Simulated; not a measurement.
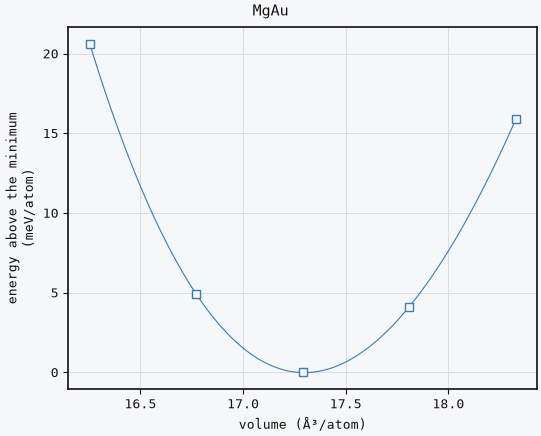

The plot gives the computed energy above the minimum against volume for MgAu, space group Pm-3m (No. 221).

Cell as given: a = 3.258 Å, b = 3.258 Å, c = 3.258 Å, α = 90.00°, β = 90.00°, γ = 90.00°; 2 atoms.

Computed with an electronic-structure code: third-order Birch-Murnaghan fit to density functional energies at scaled volumes of the given relaxed cell, shape and atoms relaxed at each volume (as far as symmetry leaves them free); energies count from the fitted minimum; plane waves with PAW datasets, Γ-centred k mesh. Level: PBEsol, no spin polarisation.

- wave cutoff: 420 eV
- k mesh: 14×14×14
- occupations: Gaussian
- smearing width: 0.1 eV

Tabulate the plotted points.

```csv
volume (Å³/atom),energy above the minimum (meV/atom)
16.253,20.6
16.772,4.9
17.291,0.0
17.810,4.1
18.328,15.9
```

Cost: 5 of the runs behind this (inputs of 2 atoms) took 4.3 to 14 s of wall time each (median 5.5 s), on one thread of Arm Neoverse V1. The hosts were shared, and the program was a development build.
